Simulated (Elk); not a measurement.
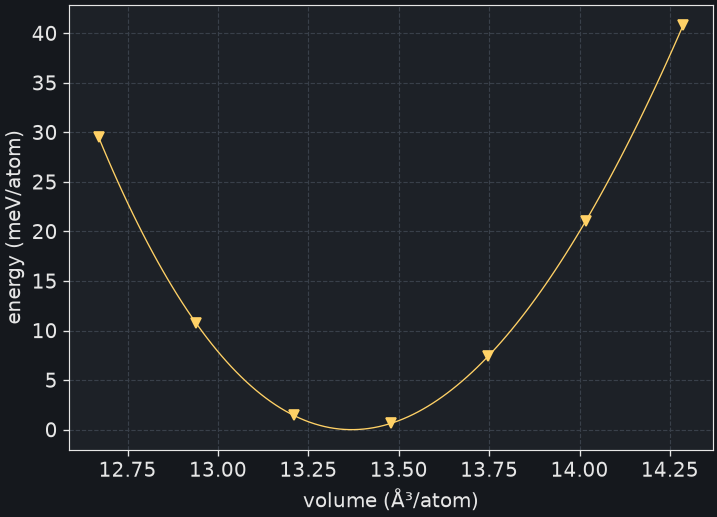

The picture above shows the energy against volume for Si₂W, space group I4/mmm (No. 139).

Structure:
```yaml
crystal:
  lattice:
    - [-1.60690, 1.60690, 3.91495]
    - [1.60690, -1.60690, 3.91495]
    - [1.60690, 1.60690, -3.91495]
  atoms:
    - { symbol: W, position: [0.00000, 0.00000, 0.00000] }
    - { symbol: Si, position: [0.66530, 0.66530, 0.00000] }
    - { symbol: Si, position: [0.33470, 0.33470, 0.00000] }
```

Calculation (Elk 11.2.3 (patched build)): all-electron LAPW DFT, no spin polarisation; energies at scaled volumes of the given cell, shape and fractions fixed, counted from the fit's minimum, third-order Birch-Murnaghan fit. Level: PBEsol.

k mesh 12×12×12; occupations Fermi–Dirac; smearing width 0.05 eV; potentials APW+lo converged; program settings rgkmax 10.

This calculation gives: equilibrium volume 13.37 Å³/atom and bulk modulus 234 GPa.

Now W is replaced by Mo on all its sites, which gives Si₂Mo in the same structure. How do these quantities change?

The equilibrium volume falls from 13.37 to 13.26 Å³/atom (−0.8 %) and the bulk modulus falls from 234 to 222 GPa (−5.1 %).

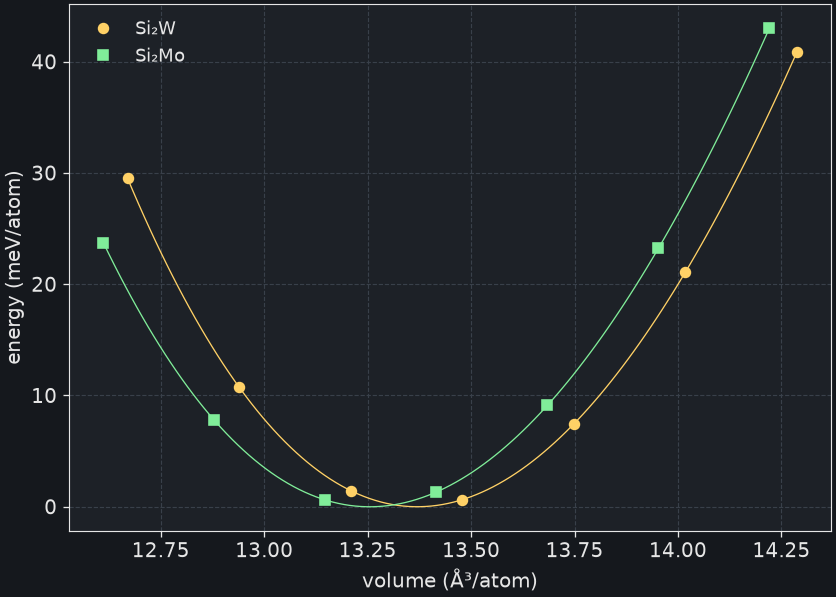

The two results together.

For both, limits of the calculation: the atomic fractions, and in a volume scan the shape, are frozen while scaling, which makes layered, chain and framework solids too stiff.

V0 and the bulk modulus come from third-order Birch–Murnaghan fits.

Time and hardware: of two timed runs behind this (PBEsol equation of state; inputs of 3 atoms), the shorter took 10 min of wall time and the longer 36 min, on 4 to 8 threads of AMD EPYC 9R45 (Zen 5) or Arm Neoverse V1. Launch command of the longer: `OMP_NUM_THREADS=4 elk`. The hosts were shared with other jobs, which can slow a run.
